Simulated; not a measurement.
Si$_{16}$PbC$_{15}$ (cell with a defect)

Input

```
crystal:
  lattice:
    - [-4.3797259441, -4.3797259441, 4.3797259441]
    - [4.3797259441, 4.3797259441, 4.3797259441]
    - [-4.3797259441, 4.3797259441, -4.3797259441]
  atoms:
    - { symbol: Si, position: [-0.0052621797, 0.2448756495, -0.0132339042] }
    - { symbol: Si, position: [0.25, 0.25, 0.75] }
    - { symbol: Si, position: [0.0, 0.5, 0.75] }
    - { symbol: Si, position: [0.5, 0.25, 0.5] }
    - { symbol: Si, position: [0.2377484977, 0.4930982798, 0.483965034] }
    - { symbol: Si, position: [0.0, 0.75, 0.5] }
    - { symbol: Si, position: [0.75, 0.25, 0.25] }
    - { symbol: Si, position: [0.4964025773, 0.5034300266, 0.2493133287] }
    - { symbol: Si, position: [0.247406008, 0.7582909109, 0.2636625904] }
    - { symbol: Si, position: [0.0, 0.0, 0.25] }
    - { symbol: Si, position: [0.75, 0.5, 0.0] }
    - { symbol: Si, position: [0.5, 0.75, 0.0] }
    - { symbol: Si, position: [0.25, 0.0, 0.0] }
    - { symbol: Si, position: [0.75, 0.75, 0.75] }
    - { symbol: Si, position: [0.5, 0.0, 0.75] }
    - { symbol: Si, position: [0.75, 0.0, 0.5] }
    - { symbol: Pb, position: [0.2589015543, 0.4990329869, 0.2454948482] }
    - { symbol: C, position: [0.5, 0.5, 0.0] }
    - { symbol: C, position: [0.25, 0.75, 0.0] }
    - { symbol: C, position: [0.75, 0.5, 0.75] }
    - { symbol: C, position: [0.5, 0.75, 0.75] }
    - { symbol: C, position: [0.25, 0.0, 0.75] }
    - { symbol: C, position: [0.0, 0.5, 0.5] }
    - { symbol: C, position: [0.75, 0.75, 0.5] }
    - { symbol: C, position: [0.5, 0.0, 0.5] }
    - { symbol: C, position: [0.25, 0.25, 0.5] }
    - { symbol: C, position: [0.0, 0.75, 0.25] }
    - { symbol: C, position: [0.75, 0.0, 0.25] }
    - { symbol: C, position: [0.5, 0.25, 0.25] }
    - { symbol: C, position: [0.0, 0.0, 0.0] }
    - { symbol: C, position: [0.75, 0.25, 0.0] }
    - { symbol: C, position: [0.0, 0.25, 0.75] }
  host:
    lattice:
      - [0.0, 2.189862972, 2.189862972]
      - [2.189862972, 0.0, 2.189862972]
      - [2.189862972, 2.189862972, 0.0]
    atoms:
      - { symbol: Si, position: [0.25, 0.25, 0.25] }
      - { symbol: C, position: [0.0, 0.0, 0.0] }
basis:
  ecutwfc: 420
  xc_grid: 2
kpoints:
  mp_grid: { grid: [2, 2, 2], shift: [0.5, 0.5, 0.5] }
hamiltonian:
  xc: pbe
scf:
  occupations: { method: gaussian, width: 0.01 }
output:
  forces: true
  stress: false
  eigenvalues: true
  charged_corrections:
    defect_position: [0.25, 0.5, 0.25]
    epsilon: [[10.3878, 0.0, 0.0], [0.0, 10.3878, 0.0], [0.0, 0.0, 10.3878]]
  write_density: true
  write_potential: true
  elf: true
  volumetric_format: npy
relax:
  adjacent_minimum: "off"
  f_tol: 0.025
  max_steps: 45
```

Run with:

```sh
dft run input.yaml --threads 4 --pin off --max-ram 10240MiB --backend cpu --events-out ev --progress --plain --runs-dir out
```

The fields are those of the run's last geometry, not of the input's.

Computed with DFT PBE, scalar-relativistic, plane waves, PAW.

### What will maps of the valence pseudo-density and electron localisation function show?

Si–C (1.87 Å): the density is about 0.9 e/Å³ at the midpoint; the ELF peaks at about 0.90 between the atoms (localised, covalent bonding).
Si–Pb (2.32 Å): the density is about 0.74 e/Å³ at the midpoint; the ELF peaks at about 0.90 in the valence shell of Si, 0.8 Å from its nucleus, and is about 0.60 at the midpoint.

### Does the calculation give a band gap?

It is gapped, with a Kohn–Sham gap of 0.75 eV at the computed k-points, an upper bound to the gap of this method.

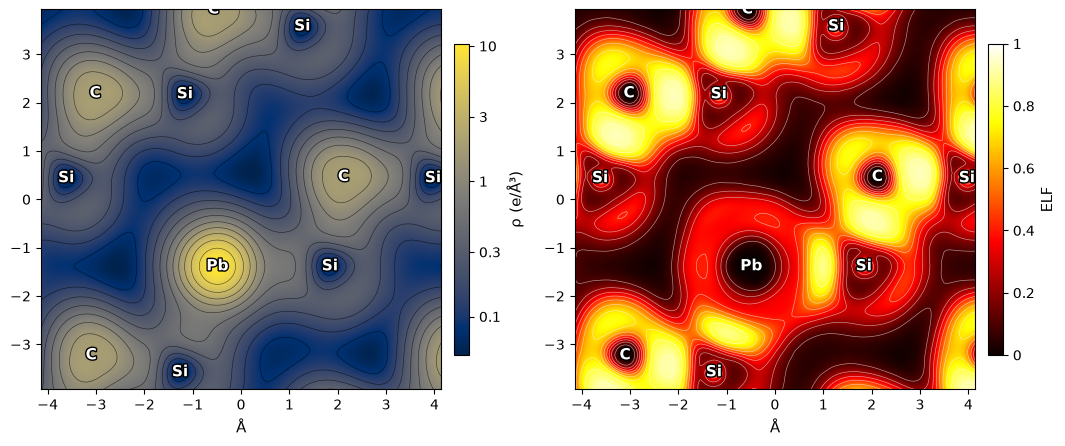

Computed valence pseudo-density and electron localisation function on the (101̄) plane of the calculation cell, in this order. 

The density is the valence pseudo-density of a PAW calculation; it isn't the true density close to the nuclei.

Run time: the PBE relaxation behind this (32 atoms in its input) took 21 s of wall time on 4 threads of Intel Xeon 6975P-C (Granite Rapids), with a peak memory of 0.99 GiB. The machine was shared, so the time is rough. The program was a development build.
